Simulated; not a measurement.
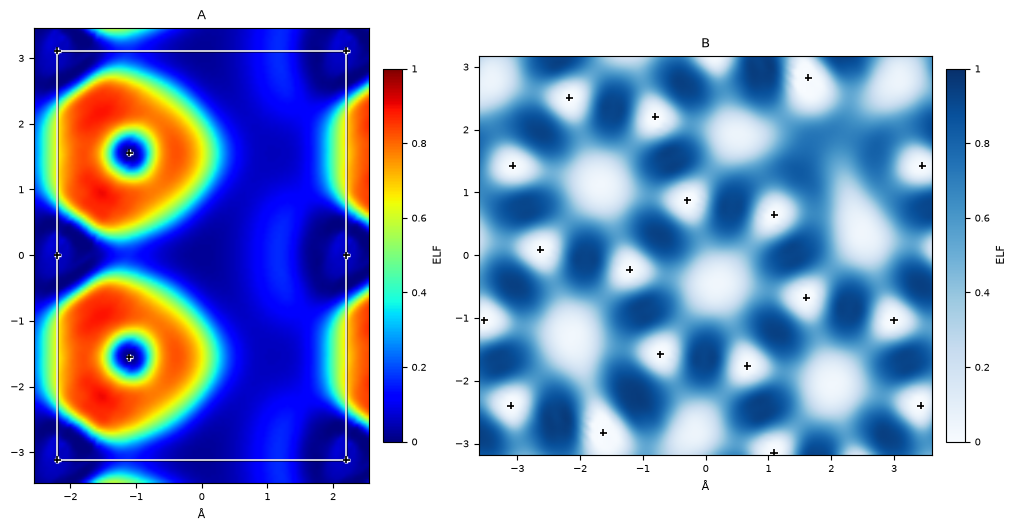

The ELF of 2 systems, each on a plane through atoms (crosses mark nuclei in the plane).

Level of theory: DFT PBE, scalar-relativistic, plane waves, PAW.

System 1: AlN, the (110) plane of the conventional cell. Space group F-43m; a generated structure, not necessarily the stable one; changed on purpose from its base cell (volume × 1.000 of the coarse rest volume).

```xyz
8
Lattice="4.4030 0.0000 0.0000 0.0000 0.0000 -4.4030 0.0000 4.4030 0.0000" Properties=species:S:1:pos:R:3 pbc="T T T"
Al    2.2015    0.0000   -2.2015
Al    0.0000    2.2015   -2.2015
Al    0.0000    0.0000    0.0000
Al    2.2015    2.2015    0.0000
N     1.1007    1.1007   -3.3022
N     3.3022    3.3022   -3.3022
N     3.3022    1.1007   -1.1007
N     1.1007    3.3022   -1.1007
```

System 2: BC26 (cell with a defect), the (001) plane of the calculation cell. Computed without spin polarisation.

```cif
data_structure
_symmetry_space_group_name_H-M 'P 1'
_symmetry_Int_Tables_number 1
_cell_length_a 6.5258
_cell_length_b 6.5258
_cell_length_c 8.4654
_cell_angle_alpha 90.000
_cell_angle_beta 90.000
_cell_angle_gamma 120.000
_cell_volume 312.21
loop_
_atom_site_label
_atom_site_type_symbol
_atom_site_fract_x
_atom_site_fract_y
_atom_site_fract_z
_atom_site_occupancy
B1 B 0.13400 0.68319 0.75000 1
C1 C 0.57990 0.87068 0.75000 1
C2 C 0.28922 0.43524 0.75000 1
C3 C 0.00199 0.99979 0.75000 1
C4 C 0.70650 0.57386 0.75000 1
C5 C 0.42792 0.14255 0.75000 1
C6 C 0.85852 0.29652 0.75000 1
C7 C 0.14276 0.71205 0.25000 1
C8 C 0.57132 0.85489 0.25000 1
C9 C 0.28559 0.42632 0.25000 1
C10 C 0.99991 0.99778 0.25000 1
C11 C 0.71418 0.56917 0.25000 1
C12 C 0.42846 0.14061 0.25000 1
C13 C 0.85704 0.28346 0.25000 1
C14 C 0.52252 0.62649 0.75000 1
C15 C 0.23766 0.19875 0.75000 1
C16 C 0.94599 0.75826 0.75000 1
C17 C 0.66641 0.33725 0.75000 1
C18 C 0.38306 0.90340 0.75000 1
C19 C 0.81923 0.06261 0.75000 1
C20 C 0.33322 0.66441 0.25000 1
C21 C 0.76181 0.80728 0.25000 1
C22 C 0.47607 0.37870 0.25000 1
C23 C 0.19038 0.95014 0.25000 1
C24 C 0.90465 0.52154 0.25000 1
C25 C 0.61894 0.09300 0.25000 1
C26 C 0.04751 0.23585 0.25000 1
```

Q: Match each panel to its system.

A: Panel A is system 1, AlN: the plane holds Al and N. Al–N (1.91 Å): the ELF peaks at about 0.90 between the atoms: a shared but strongly polarised pair. Panel B is system 2, BC26: the plane holds B and C. C–C (1.40 Å): the ELF peaks at about 0.95 between the atoms.

Wall time of the runs: PBE single point (2 atoms), 0.41 s on 4 threads of Intel Xeon Platinum 8259CL (Skylake/Cascade Lake); PBE relaxation (27 atoms), 69 s on 4 threads of Intel Xeon Platinum 8375C (Ice Lake). Launch command of the longer: `dft run input.yaml --threads 4 --pin off --max-ram 10240MiB --backend cpu --events-out ev --progress --plain --runs-dir out`. This isn't a like-for-like benchmark. The hosts were shared, so the times are rough. The program was a development build.
